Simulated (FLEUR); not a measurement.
## Tb: 7 runs along one coordinate

System: Tb (Fm-3m, 1 atom in the cell).
Method: Kohn-Sham DFT of a periodic cell, PBE, all-electron, spin-polarised (FLEUR MaX-R8.1 (later development tree)).

The 7 runs differ only in the geometry, by an even scaling of the cell at fixed fractional positions. The structure derives from a Materials Project entry.

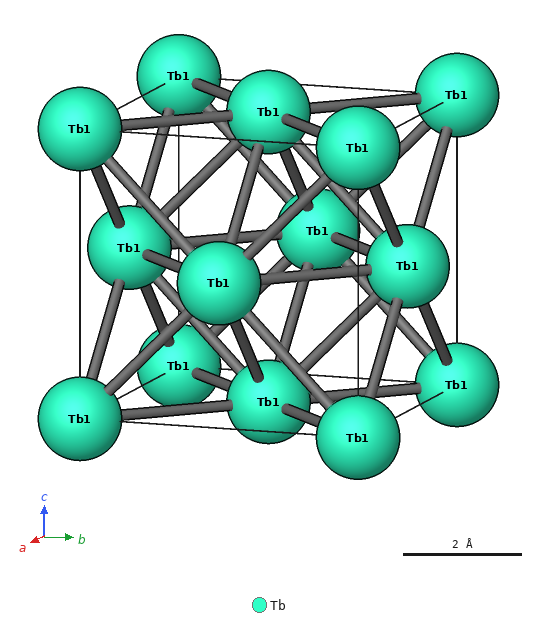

Figure 1. The structure of run 4 (ball-and-stick view of the cell 4 times as large as that of the calculation, set on its symmetry axes, seen slightly off an axis; atoms are numbered from 1 in the order of the input).

**Input of run 4**
```
<?xml version="1.0" encoding="UTF-8" standalone="no"?>
<fleurInput fleurInputVersion="0.39">
   <comment>
      Tb                                                                                                  
   </comment>
   <calculationSetup>
      <cutoffs Kmax="3.8" Gmax="11.8" GmaxXC="11.8" numbands="0"/>
      <scfLoop itmax="60" minDistance="0.00001" maxIterBroyd="15" imix="Anderson" alpha="0.05" precondParam="0.0" spinf="2.0" sdNocoIR="T"/>
      <coreElectrons ctail="T" frcor="F" kcrel="0" coretail_lmax="0"/>
      <xcFunctional name="pbe" relativisticCorrections="F"/>
      <magnetism jspins="2"/>
      <soc l_soc="F" theta="0.0" phi="0.0" spav="F"/>
      <expertModes spex="0" secvar="F"/>
      <geometryOptimization l_f="T" forcealpha="1.0" forcemix="BFGS" epsdisp="0.0005" epsforce="0.0002"/>
      <ldaU l_linMix="F" mixParam="0.05" spinf="1.0"/>
   </calculationSetup>
   <cell>
      <bzIntegration valenceElectrons="19.0" mode="hist" fermiSmearingEnergy="0.00183747">
         <kPointListSelection listName="default-1"/>
         <!-- k-points included here -->
         <xi:include xmlns:xi="http://www.w3.org/2001/XInclude" href="kpts.xml"> </xi:include>
      </bzIntegration>
      <!-- symmetry operations included here -->
      <xi:include xmlns:xi="http://www.w3.org/2001/XInclude" href="sym.xml"> </xi:include>
      <bulkLattice scale="1.0">
         <bravaisMatrix>
            <row-1>    0.0000000000000000     4.7620438640309350     4.7620438640309350</row-1>
            <row-2>    4.7620438640309350     0.0000000000000000     4.7620438640309350</row-2>
            <row-3>    4.7620438640309350     4.7620438640309350     0.0000000000000000</row-3>
         </bravaisMatrix>
      </bulkLattice>
   </cell>
   <atomSpecies>
      <species name="Terbium (T6.000" element="Tb" atomicNumber="65">
         <mtSphere radius="2.66" gridPoints="879" logIncrement="0.015"/>
         <atomicCutoffs lmax="11" lnonsphr="8"/>
         <electronConfig flipSpins="F">
            <coreConfig>(1s1/2) (2s1/2) (2p1/2) (2p3/2) (3s1/2) (3p1/2) (3p3/2) (4s1/2) (3d3/2) (3d5/2) (4p1/2) (4p3/2) (4d3/2) (4d5/2)</coreConfig>
            <valenceConfig>(5s1/2) (5p1/2) (5p3/2) (6s1/2) (4f5/2) (4f7/2)</valenceConfig>
            <stateOccupation state="(4f5/2)" spinUp="3.0" spinDown="0.8571428571429"/>
            <stateOccupation state="(4f7/2)" spinUp="4.0" spinDown="1.1428571428571"/>
         </electronConfig>
         <energyParameters s="6" p="5" d="5" f="4"/>
         <lo type="SCLO" l="0" n="5" eDeriv="0"/>
         <lo type="HELO" l="1" n="6" eDeriv="0"/>
         <lo type="HELO" l="1" n="6" eDeriv="1"/>
         <lo type="SCLO" l="2" n="5" eDeriv="2"/>
         <lo type="SCLO" l="3" n="4" eDeriv="2"/>
      </species>
   </atomSpecies>
   <atomGroups>
      <atomGroup species="Terbium (T6.000">
         <relPos label="                   1">.0000000000 .0000000000 .0000000000</relPos>
         <force calculate="T" relaxXYZ="TTT"/>
      </atomGroup>
   </atomGroups>
   <output dos="F" band="F" slice="F">
      <checks vchk="F" cdinf="F"/>
      <bandDOS minEnergy="-.5*Htr" maxEnergy="0.5*Htr" sigma="0.015" storeEVData="T"/>
      <vacuumDOS vacdos="F" integ="F" star="F" nstars="0" locx1="0.0" locy1="0.0" locx2="0.0" locy2="0.0" nstm="0" tworkf="0.0"/>
      <unfoldingBand unfoldBand="F" supercellX="1" supercellY="1" supercellZ="1"/>
      <plotting iplot="0" polar="F">
         <plot TwoD="T" vec1="  1.0  0.0  0.0" vec2="  0.0  1.0  0.0" vec3="  0.0  0.0  1.0" zero="  0.0  0.0  0.0" file="plot"/>
      </plotting>
      <chargeDensitySlicing numkpt="0" minEigenval="0.0" maxEigenval="0.0" nnne="0" pallst="F"/>
      <specialOutput eonly="F"/>
      <moessbauerParams electricFieldGradient="T" isomerShift="T" coreHyperfine="T" valenceHyperfine="T"/>
      <magneticCircularDichroism mcd="F" energyLo="-10.0" energyUp="0.0"/>
   </output>
  <!-- We include the file relax.xml here to enable relaxations (see documentation) -->
  <xi:include xmlns:xi="http://www.w3.org/2001/XInclude" href="relax.xml"> <xi:fallback/> </xi:include>
</fleurInput>
```

Command:
```bash
inpgen -f crystal.txt -profile fastHighL; fleur_MPI
```

Run 2 has the same physical settings and fractional positions; its lattice vectors (Å) are:
```
   0.000000    2.485907    2.485907
   2.485907    0.000000    2.485907
   2.485907    2.485907    0.000000
```

**Results, with one run withheld**

```tsv
run	volume per atom (Å³)	free energy per atom, from the lowest run given (meV)
1	30.084	8.34
2	30.724	?
3	31.365	0.13
4	32.005	0.00
5	32.645	1.58
6	33.285	5.19
7	33.925	10.61
```

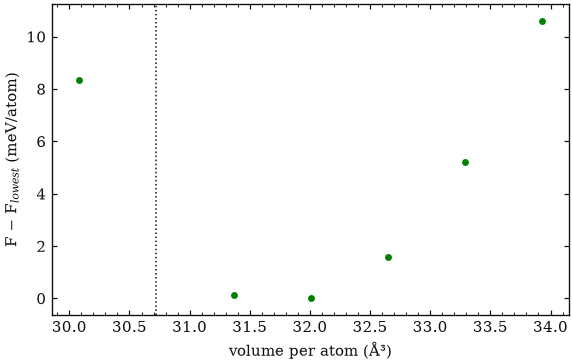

Figure 2. Free energy per atom of the runs given; the dotted line marks run 2.

What should run 2 give?

A cubic polynomial in V^(−2/3) (the Birch–Murnaghan form), fitted to the 6 runs given, misses them by at most 0.14 meV per atom. With x = V^(−2/3) − 0.09885 Å⁻², it reads F = 0.1301 − 984.04 x + 6.0861e+05 x² + 1.7293e+06 x³ (meV per atom). At run 2 it gives 2.95 meV per atom, and the run itself gives 3.06. The fit has its minimum at 31.787 Å³ per atom, where V d²F/dV² gives 27.3 GPa: the bulk modulus at this level, since symmetry fixes the shape and the positions.

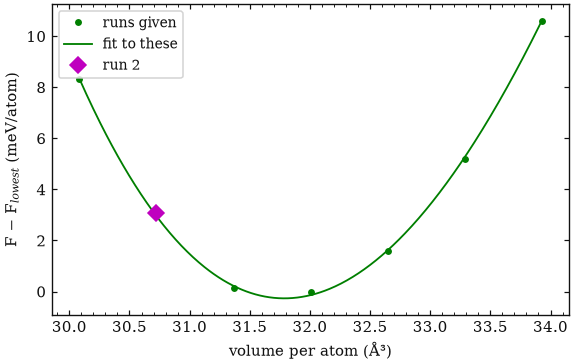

Figure 3. The fit and the withheld run.

**Output (run 2)**
```
Welcome to FLEUR        (www.flapw.de)
      MaX-Release 8.1          (www.max-centre.eu)

 ========== k-point set info ==========
 Selected k-point list: default-1
 k-point list type: mesh
 9 x 9 x 9
 Number of k points: 35

 ------------Calculation Setup---------------------------
 Number of MPI-tasks      :            1
 Number of PE/node        :            1
 Number of OMP-threads    :            1
 Most efficient MPI parallelization for:
           1           5           7          35
 Additional eigenvalue parallelization possible
 Number of basis functions:          234
 Approximate size of matrices (H+S) per k-point:         0.001 GB
 --------------------------------------------------------

 Iteration:     1   Distance:      64.19187580 me/bohr^3

 Iteration:     2   Distance:      55.13701705 me/bohr^3

 Iteration:     3   Distance:      33.20550072 me/bohr^3

 Iteration:     4   Distance:      43.51639723 me/bohr^3

 Iteration:     5   Distance:      64.43878995 me/bohr^3

 Iteration:     6   Distance:      29.15735023 me/bohr^3

 Iteration:     7   Distance:      26.26199967 me/bohr^3

 Iteration:     8   Distance:      38.67095577 me/bohr^3

 Iteration:     9   Distance:      36.66177714 me/bohr^3

 Iteration:    10   Distance:      40.38633468 me/bohr^3

 Iteration:    11   Distance:      43.83933580 me/bohr^3

 Iteration:    12   Distance:      43.94015944 me/bohr^3

 Iteration:    13   Distance:      43.78893919 me/bohr^3

 Iteration:    14   Distance:      25.28489019 me/bohr^3

 Iteration:    15   Distance:      32.55513640 me/bohr^3

 Iteration:    16   Distance:      13.42321958 me/bohr^3

 Iteration:    17   Distance:      11.27866909 me/bohr^3

 Iteration:    18   Distance:       5.85091003 me/bohr^3

 Iteration:    19   Distance:       6.55536173 me/bohr^3

 Iteration:    20   Distance:       3.84783638 me/bohr^3

 Iteration:    21   Distance:       1.71447139 me/bohr^3

 Iteration:    22   Distance:       1.68907518 me/bohr^3

 Iteration:    23   Distance:       0.22401940 me/bohr^3

 Iteration:    24   Distance:       0.22768616 me/bohr^3

 Iteration:    25   Distance:       0.10955692 me/bohr^3

 Iteration:    26   Distance:       0.10618535 me/bohr^3

 Iteration:    27   Distance:       0.06115521 me/bohr^3

 Iteration:    28   Distance:       0.05215067 me/bohr^3

 Iteration:    29   Distance:       0.00091415 me/bohr^3

 Iteration:    30   Distance:       0.00065437 me/bohr^3

 Iteration:    31   Distance:       0.00058213 me/bohr^3

 Iteration:    32   Distance:       0.00027302 me/bohr^3

 Iteration:    33   Distance:       0.00010298 me/bohr^3

 Iteration:    34   Distance:       0.00003660 me/bohr^3

 Iteration:    35   Distance:       0.00005934 me/bohr^3

 Iteration:    36   Distance:       0.00002389 me/bohr^3

 Iteration:    37   Distance:       0.00000197 me/bohr^3

 ********************************************************************
 Run finished successfully
 Stop message:
   all done
 ********************************************************************
```

Wall time of the runs: PBE equation of state (6 runs), 39 to 48 s each; PBE single point, 92 s. They ran on one thread of Arm Neoverse V2. Each time covers all that its run computed. The hosts were shared with other jobs, which can slow a run.
